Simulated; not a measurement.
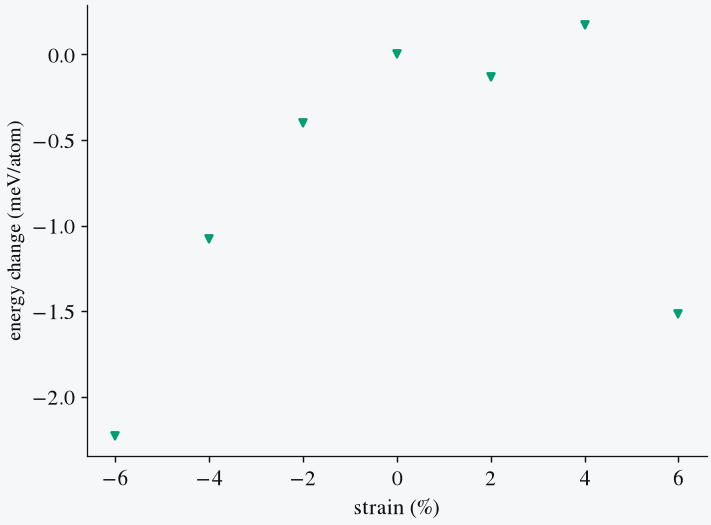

The picture above shows the energy change against strain.

Calculation: energy, stress and cell of a relaxed crystal along a series of strains, atoms and what the cell freedom names relaxed within the symmetry; stress is positive in compression; plane waves with PAW datasets, Γ-centred k mesh; energies extrapolated to zero smearing. Level: r2SCAN, no spin polarisation.

> For which of these solids was it computed?
A. HfO₂, P4_2/mnm (No. 136), 12.6 Å³/atom, strain kind clamped c
B. Au, Im-3m (No. 229), 17.6 Å³/atom, strain kind uniaxial c
C. AlNi, P4/mmm (No. 123), 11.7 Å³/atom, strain kind biaxial ab

B, Au: energy change from −2.23 meV/atom to 0.17 meV/atom. The others give: AlNi, energy change from 0.00 meV/atom to 12.58 meV/atom; HfO₂, energy change from 0.00 meV/atom to 76.14 meV/atom.

For AlNi, limits of the calculation: given cell holds a small stress on this mesh; no spin polarisation, a magnetic state may lie lower.

For Au, limits of the calculation: given cell holds a small stress on this mesh; given cell is unstable to this strain.

Wall times: r2SCAN single point (3 runs, 2 to 6 atoms), 9.1 to 14 s each; r2SCAN relaxation (6 runs, 6 atoms), 2 to 2.6 min each; r2SCAN cell relaxation (12 runs, 2 atoms), 98 s to 7.7 min each. They ran on one thread of various Arm Neoverse and Intel Xeon processors. This isn't a like-for-like benchmark. The hosts were shared, and the program was a development build.
